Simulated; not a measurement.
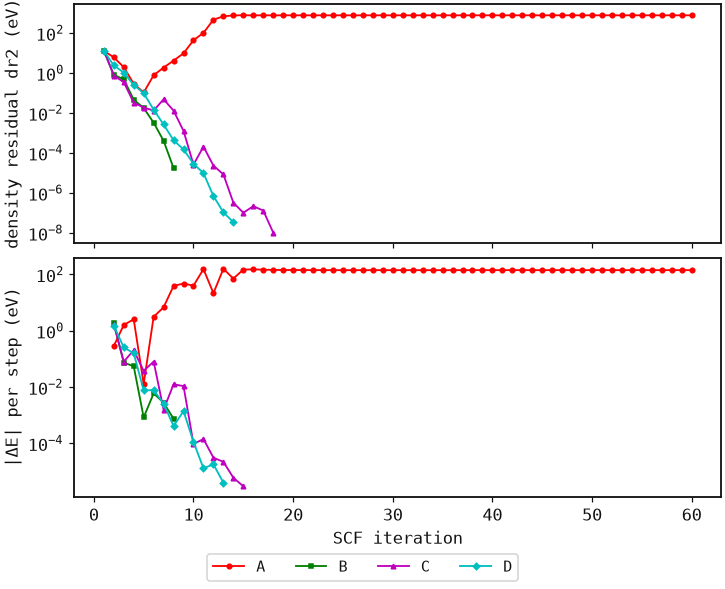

Several SCF runs on one cell, each with SCF settings of its own.
- system: MnS (P6_3mc, 4 atoms in the cell)
- method: DFT, PBE, PAW, plane waves, scalar-relativistic; cutoff 420 eV, 6×6×4 k-mesh, Gaussian smearing of 0.1 eV, collinear spins

A: linear mixing, beta 0.7, Kerker
B: iteration limit 8
C: Broyden, beta 0.4, magnetisation mixing 0.1
D: Broyden, beta 0.1, history 16, no preconditioner

Which runs converged, and in how many iterations?

Answer. Run D converged in 14 iterations. Run C converged in 18 iterations. Run A stopped unconverged after 60 (the residual grew by about 2 orders of magnitude and ended in a two-step oscillation). Run B stopped unconverged after 8 (cut off while converging fast).

Which is quickest by iteration count?

Answer. Run D (Broyden, beta 0.1, history 16, no preconditioner), with 14 against 18 for the next.

The converged runs agree in energy within 1 meV per atom.

Time and hardware: 4 timed runs behind this (inputs of 4 atoms; 2 unconverged or failed) lasted 5 to 62 s of wall time each, on 2 threads of Arm Neoverse V1. The hosts were shared, so the times are rough. The program was a development build.
